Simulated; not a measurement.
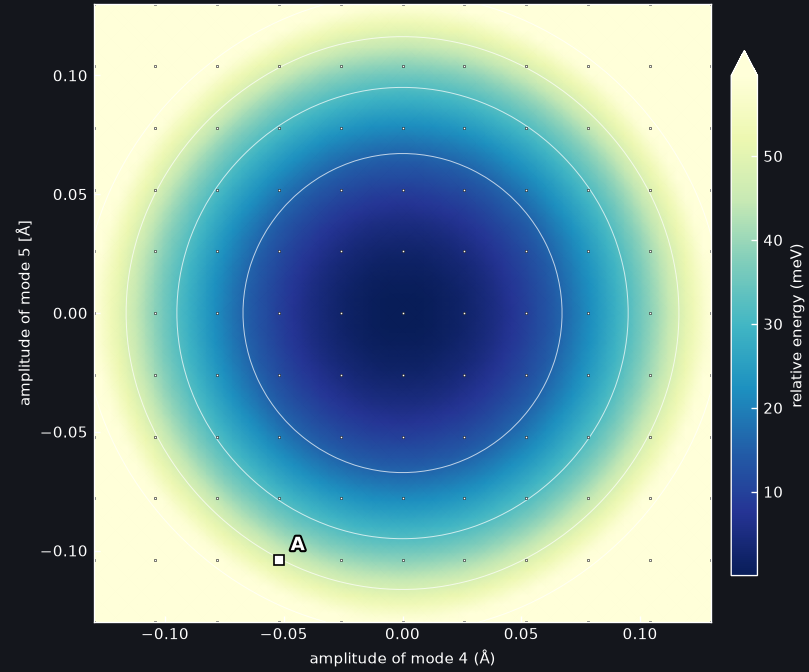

SrCd (Pm-3m, No. 221; 2 atoms in the cell). The energy is mapped over two normal modes frozen in (zone-centre modes of the 2-atom cell of this scan). The first coordinate is: amplitude of mode 4 (111 cm⁻¹), largest displacement; the second: amplitude of mode 5 (111 cm⁻¹), largest displacement. Nothing is relaxed (the cell and all other modes fixed). The grid has 11 × 11 points; 21 points were computed and 100 follow by symmetry. Points are written as (first, second). Energies are in meV per cell, from the lowest grid point. Theory: DFT LDA, scalar-relativistic, plane waves, PAW. Settings: cutoff 420 eV, k-mesh 12×12×12, gaussian smearing 0.15 eV, no spin polarisation.

The picture shows a smooth colour map with a few white contour lines, dots at the grid points, one colour for all values above the top of the scale, the point A. Between grid points the surface is interpolated.

**Which way does the force act at A, and how strong is it?**

A, at (−0.052 Å, −0.104 Å), is not a stationary point. The computed force is 390 meV for each Å towards larger values of the first coordinate and 750 meV for each Å towards larger values of the second coordinate.

Cost: the run behind this (2 atoms in its input) took 3.7 min (wall time) on one thread of AMD EPYC 9R45 (Zen 5). The command was `dft run input.yaml --threads 1 --pin off --max-ram 2048MiB --backend cpu --events-out ev --progress --plain --runs-dir out`. The host was shared with other jobs. The program was a development build.
